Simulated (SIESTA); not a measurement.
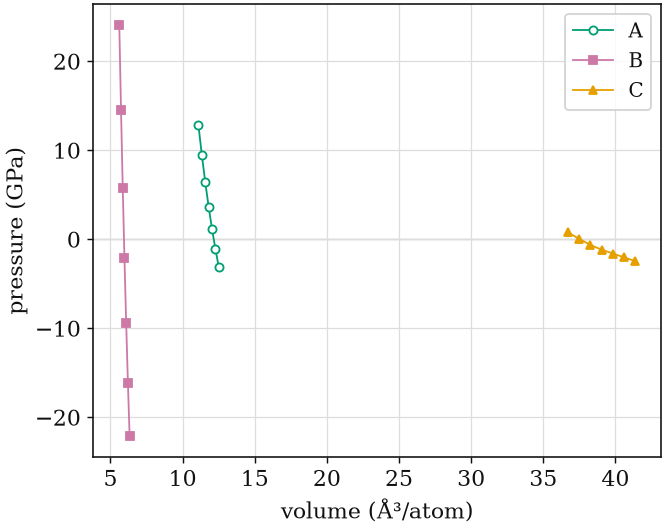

The figure shows the pressure against volume, with one curve for each compound, for BN, Ge and MgO (all in space group P6_3mc (No. 186)). The labels are replaced by letters.

Calculation (SIESTA 5.4.2): DFT in numerical atomic orbitals with pseudopotentials, no spin polarisation; energies at scaled volumes of the given cell, shape and fractions fixed, counted from the fit's minimum, third-order Birch-Murnaghan fit. Level: PBEsol.

occupations Fermi–Dirac; smearing width 0.05 eV; potentials PseudoDojo 0.4 standard, converted to PSML, two zetas on semicore shells.

> Which letter stands for which compound?

A: MgO; B: BN; C: Ge.

Limits of the calculation: mulliken charges mean little with such far-reaching orbitals; the atomic fractions, and in a volume scan the shape, are frozen while scaling, which makes layered, chain and framework solids too stiff.

Time and hardware: 3 timed runs behind this (PBEsol equation of state; inputs of 4 atoms) needed 4.3 to 11 min of wall time each, on one thread of various Arm Neoverse and Intel Xeon processors. The hosts were shared with other jobs, which can slow a run.
